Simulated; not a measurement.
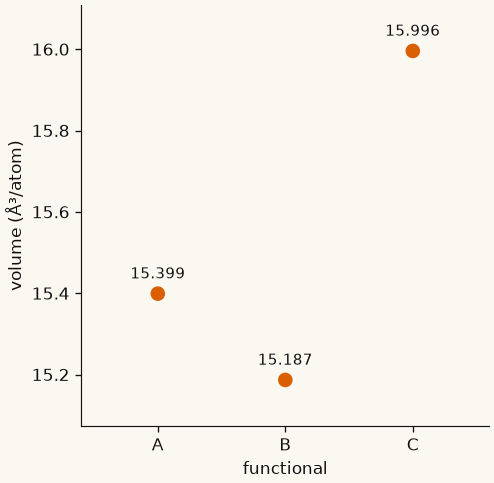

The picture above shows the volume by functional for TaP, space group I4_1/amd (No. 141). The labels are replaced by letters. In alphabetical order the cases are: LDA; PBE; PBE+D3(BJ).

The cell holds 4 atoms.

Method: volume and cell lengths of one structure relaxed by several density functionals; plane waves with PAW datasets, Γ-centred k mesh. All runs: no spin polarisation.

- occupations: Gaussian
- smearing width: 0.1 eV

The space group named is that of the starting cell.

Which letter stands for which functional?

A: PBE+D3(BJ) (15.4 Å³/atom); B: LDA (15.2 Å³/atom); C: PBE (16.0 Å³/atom).

Run times: 3 of the runs behind this (inputs of 4 atoms) needed 3 to 3.5 min of wall time each, on one thread of AMD EPYC 7R43 (Zen 3). The hosts were shared, and the program was a development build.
